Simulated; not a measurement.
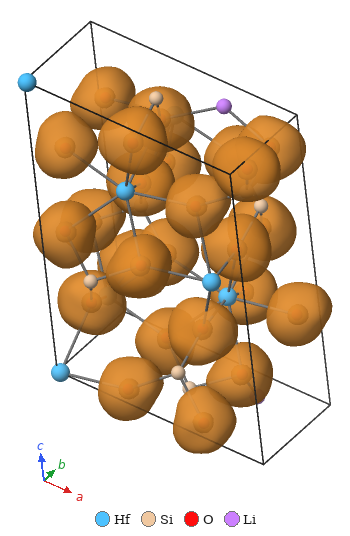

Figure 1: LiHf6Si6O24 (cell with a defect). Isosurface of the electron localisation function at 0.6 (orange), seen slightly off an axis. Only the valence region is drawn (cores and ρ < 0.01 e/Å³ removed). Sticks mark near contacts.

The SCF solution may not be the lowest one; spin-polarised.

Method: DFT PBE, scalar-relativistic, plane waves, PAW.

Core electrons are frozen (PAW), and the valence fields are smoothed inside the atomic spheres.

**What do the ELF domains correspond to?**

The surface consists of 24 regions on O in which the atom's valence shell and bonds are merged, counted in one cell of 37 atoms. Regions shared between cells count once. Along the contacts the grid gives the following. Si–O (1.61 Å): the ELF peaks at about 0.85 between the atoms. Li–O (1.84 Å): the ELF peaks at about 0.85 in the valence shell of O, 0.7 Å from its nucleus, and is about 0.55 at the midpoint.

The PBE relaxation behind this (37 atoms in its input) took 9.6 min (wall time) on 8 threads of Arm Neoverse V1, with a peak memory of 3.3 GiB. The host was shared, and the program was a development build.
